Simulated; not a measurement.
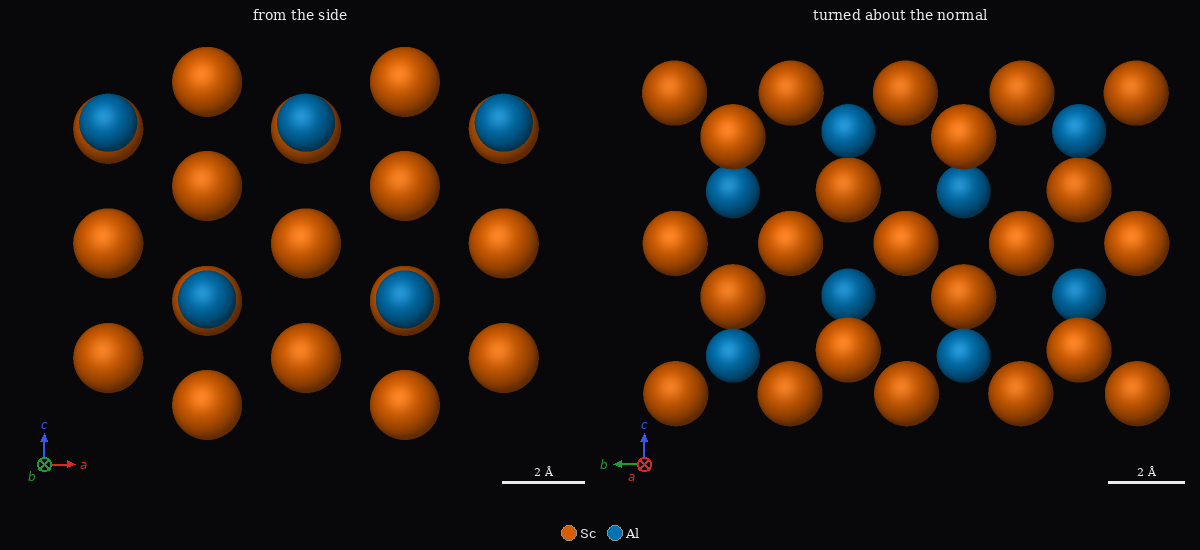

A spheres-only picture of a periodic slab, seen from the side and turned about the normal. The surface normal points up in side views; the vacuum is left out. 2×2 cells are drawn in the plane, with atoms at the edges repeated.

The cell holds 10 Sc, 4 Al. The slab was cut from bulk Sc2Al (P6_3/mmc).

Which species face the vacuum on either side?

Answer. The top face ends in Sc, the bottom face in Sc. The two faces are alike.

Estimate the thickness.

Answer. About 8 Å from the lowest to the highest atom.

Name the atomic layers in order from the top face down.

Answer. Seven planes: Sc / ScAl / ScAl / Sc / ScAl / ScAl / Sc.

Name the surface by its Miller indices.

Answer. (1 0 0).

Starting structure: a structure based on an entry of the Materials Project, from which, or from its relaxed cell, a slab was cut. The atoms were relaxed in a fixed cell with DFT PBEsol, scalar-relativistic, plane waves, PAW.

The PBEsol relaxation behind this (14 atoms in its input) needed 8.5 min (wall time) on one thread of Intel Xeon Platinum 8488C (Sapphire Rapids), with a peak memory of 1.2 GiB. The host was shared, so the time is rough. The program was a development build.
